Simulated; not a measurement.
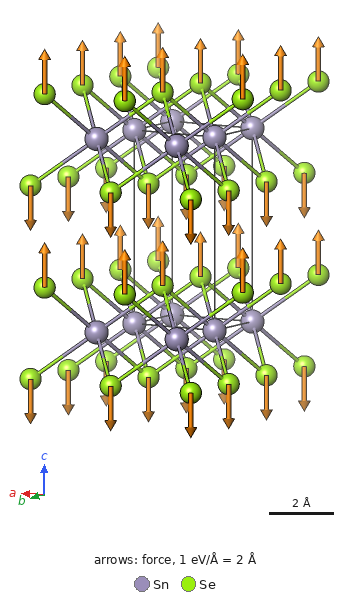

Starting geometry of solid SnSe$_{2}$ (set up in P-3m1) (coarse preliminary run) with the computed forces as orange arrows. Style: ball-and-stick. Shown: the cell of the calculation, repeated 1 × 2 × 1 with one cell outlined, from a free direction.

Level of theory: DFT PBE+D3(BJ), scalar-relativistic, plane waves, PAW.

The input:
```yaml
crystal:
  lattice:
    - [3.8109987816, 0.0, 0.0]
    - [-1.9054993908, 3.3004217586, 0.0]
    - [0.0, 0.0, 6.137]
  atoms:
    - { symbol: Sn, position: [0.0, 0.0, 0.0] }
    - { symbol: Se, position: [0.3333333333, 0.6666666667, 0.25] }
    - { symbol: Se, position: [0.6666666667, 0.3333333333, 0.75] }
basis:
  ecutwfc: 420
kpoints:
  mp_grid: { grid: [6, 6, 4] }
hamiltonian:
  xc: pbe
  dispersion: d3bj
scf:
  occupations: { method: gaussian, width: 0.1 }
output:
  forces: true
  stress: true
  eigenvalues: true
relax:
  adjacent_minimum: "off"
  f_tol: 0.05
  max_steps: 80
  cell: { stress_tol: 0.5 }
```

Command:
```bash
dft run input.yaml --threads 4 --pin off --max-ram 10240MiB --backend cpu --events-out ev --progress --plain --runs-dir out
```

> Is this structure relaxed? If not, where do the atoms go?

It isn't relaxed: the largest force vector, on Se atoms, is 0.72 eV/Å. The atoms end up moving mostly along the starting forces (cosine between the two patterns 1.00). The largest moves relative to the cell, 0.088 Å, are those of Se2 and Se3. Se2 goes along +c. Sn stays in place. The drawn cell changes as follows: a = b 3.811 → 3.840 Å (+0.8 %), c 6.137 → 6.023 Å (−1.9 %); the volume changes by −0.3 %. Some distances before and after: Sn1–Se2 2.682 → 2.731 Å. The space group stays P-3m1 (No. 164). After 2 accepted moves (4 points after the start) the energy has fallen by 18.2 meV per atom. Largest force component: 0.72 eV/Å at the start, 0.014 eV/Å at the end. The pressure goes from 2.99 to −0.04 GPa. The line search rejected the trial step at point 1 of the run, counted from 0. At 1 point the geometry stayed and the basis and grid were re-selected for the new cell (energy shift of less than 0.05 meV per atom at most each time).

Timing: a run of the PBE+D3(BJ) cell relaxation behind this (3 atoms in its input) took 2.5 s on 4 threads of Intel Xeon 6975P-C (Granite Rapids), with a peak memory of 0.49 GiB. The host was shared with other jobs. The program was a development build.
